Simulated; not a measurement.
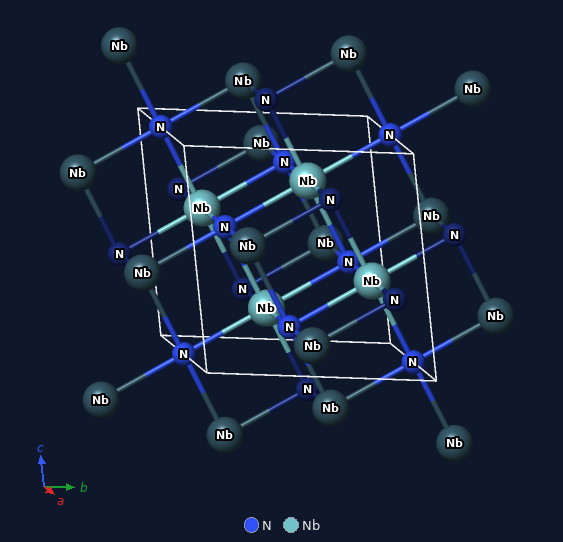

Structure drawing (ball-and-stick), viewed slightly off an axis. The box is the simulation cell; atoms on or close to its faces, edges and corners are drawn wherever they repeat. The bonded neighbours beyond the faces are included, in fainter colours.

```
CELL_PARAMETERS angstrom
0.00000 0.00000 4.27976
3.42192 -3.42192 2.13988
3.42192 3.42192 -2.13988
ATOMIC_POSITIONS crystal
N 0.50000 0.00000 0.00000
N 0.30000 0.80000 0.40000
N 0.10000 0.60000 0.80000
N 0.70000 0.20000 0.60000
N 0.90000 0.40000 0.20000
Nb 0.20000 0.20000 0.60000
Nb 0.40000 0.40000 0.20000
Nb 0.80000 0.80000 0.40000
Nb 0.60000 0.60000 0.80000
```

Calculation details: unnamed code, DFT, PAW plane waves, PBEsol; a basis cut at 420 eV, a 7×7×7 k-point grid, Fermi-Dirac smearing of 0.01 eV, no spin polarisation.

Question: List the Bader charges.

Answer: Nb +1.95 e; N -1.59 to -1.43 e.

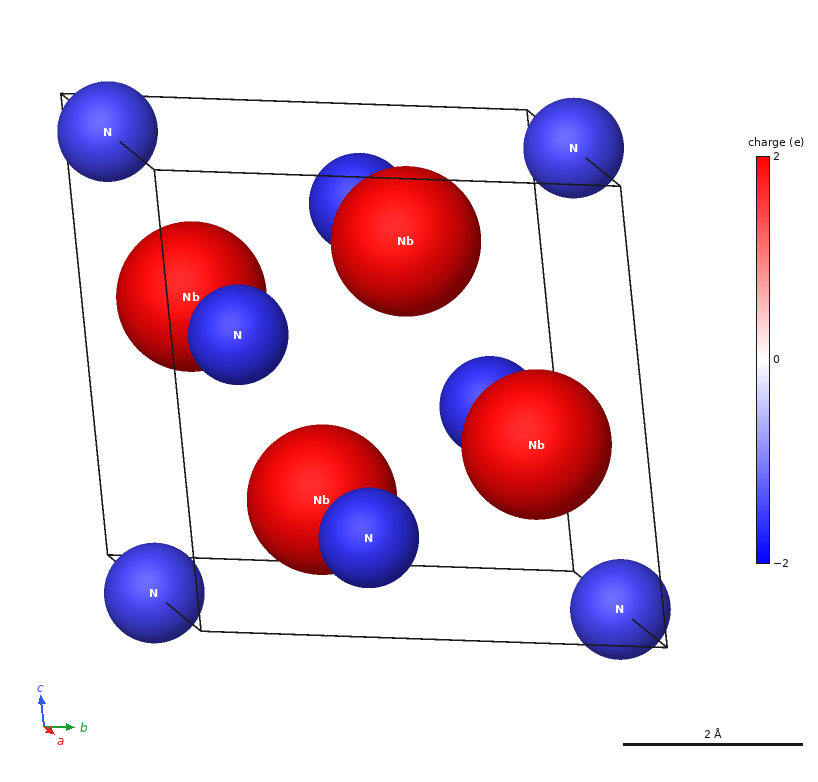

The atoms coloured by those charges.

The model is a structure as deposited in the Crystallography Open Database, scaled to 98.7 % of the listed volume; its atoms and cell weren't optimised. It went into a calculation with the program.

At this level of theory the cell isn't at rest (force components up to 1.7 eV/Å), so its distances can differ from those at equilibrium, the more so the softer the solid.

The run behind this (9 atoms in its input) needed 2.6 min on one thread (processor not recorded). The program was a development build.
